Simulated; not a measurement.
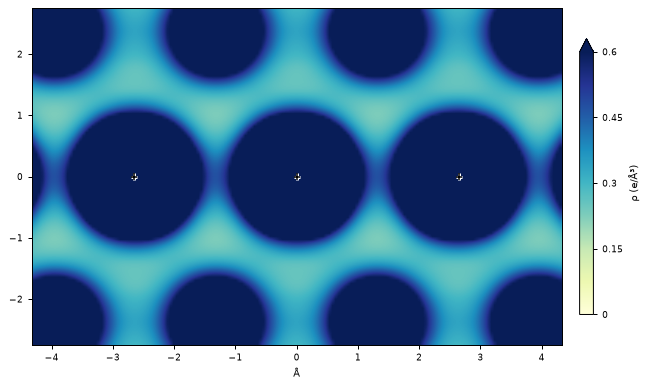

The valence charge density (pseudo) on a plane through atoms (crosses mark nuclei in the plane).

The calculation used an electronic-structure code, DFT r2SCAN, scalar-relativistic, plane waves, PAW.

Candidates:
A. Pt, a = 2.65 Å, b = 2.65 Å, c = 4.79 Å, α = 90.00°, β = 90.00°, γ = 120.00°. Space group P6₃/mmc; a structure from a database of computed crystals, not necessarily the ambient phase; changed on purpose from its base cell (strain -0.040 along x and y, +0.000 along z, atoms carried along); computed pressure about 19 GPa in this cell.
B. BAs, a = 3.38 Å, b = 3.38 Å, c = 4.78 Å, α = 90.00°, β = 90.00°, γ = 90.00°. Space group Imm2; changed on purpose from its base cell (all B atoms moved +0.113 Å, as atom 1 along Cartesian [0 0 1]); not relaxed (largest force 1.9 eV/Å).

> Which candidate gave the map?

Candidate A: Pt on the (010) plane of the conventional cell, which holds Pt. Pt–Pt (2.65 Å): ρ at the midpoint is about 0.47 e/Å³.

Of two timed runs behind this (r2SCAN single point; inputs of 2 atoms), the shorter took 24 s of wall time and the longer 27 s, on one thread of Intel Xeon at 2.5 GHz (Skylake/Cascade Lake). The hosts were shared, and the program was a development build.
